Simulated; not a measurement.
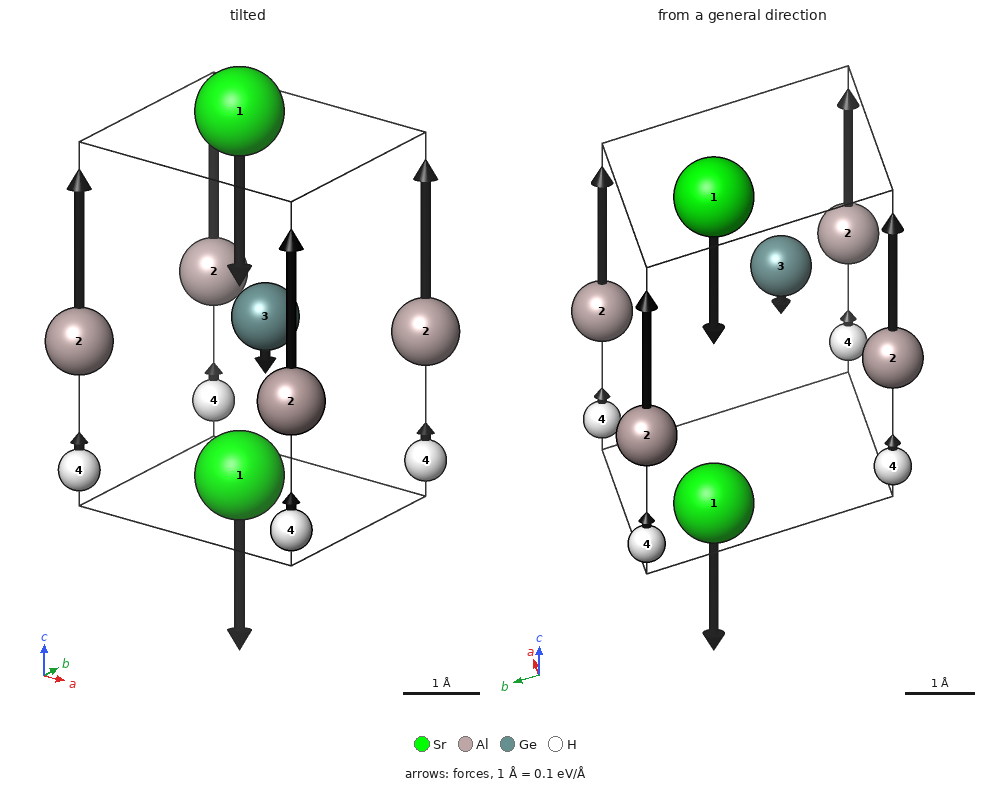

A spheres-only rendering, viewed slightly off an axis and from a general direction. Atoms at the boundary of the simulation cell (the box) are drawn once for each face, edge or corner they touch. The arrows are the computed forces on the atoms.

System: SrAlGeH. Electronic-structure method: unnamed code, DFT PBE, scalar-relativistic, plane waves, PAW. Parameters: an energy cutoff of 420 eV, Brillouin-zone sampling on a 9×9×8 mesh, Gaussian smearing of 0.05 eV, no spin polarisation.

### Are the atoms in equilibrium?

No. The atoms still feel forces of up to about 0.19 eV/Å, above a usual threshold of 0.01 to 0.03 eV/Å.

The structure was taken from a structure listed in the Materials Project. The cell was then strained or its atoms displaced on purpose. It was run through an electronic-structure code as a DFT input.

The PBE single point behind this (4 atoms in its input) took 16 s of wall time on one thread (processor not recorded). The program was a development build.
